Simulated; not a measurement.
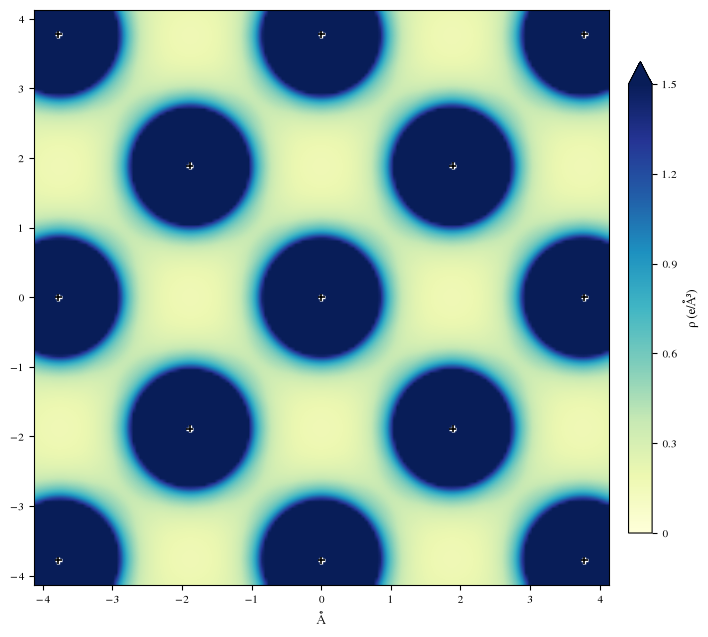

The valence electron density on a plane through atoms (crosses mark nuclei in the plane).

Method: DFT PBEsol, scalar-relativistic, plane waves, PAW.

Candidates:
A. Ta, a = 3.30 Å, b = 3.30 Å, c = 3.30 Å, α = 90.00°, β = 90.00°, γ = 90.00°. Space group Im-3m; computed pressure about −4 GPa in this cell; computed without spin polarisation.
B. Rh, a = 3.78 Å, b = 3.78 Å, c = 3.78 Å, α = 90.00°, β = 90.00°, γ = 90.00°. Space group Fm-3m; computed without spin polarisation.
C. BiTe, a = 6.33 Å, b = 6.33 Å, c = 6.33 Å, α = 90.00°, β = 90.00°, γ = 90.00°. Space group Fm-3m; changed on purpose from its base cell (volume × 0.97); computed without spin polarisation.

### Which candidate gave the map?

Candidate B: Rh on the (100) plane of the conventional cell, which holds Rh. Rh–Rh (2.67 Å): the density is about 0.38 e/Å³ at the midpoint.

Timing: 3 timed runs behind this (PBEsol single point) needed 1.6 to 3.3 s of wall time each, on one thread of Intel Xeon 6975P-C (Granite Rapids). The hosts were shared, so the times are rough. The program was a development build.
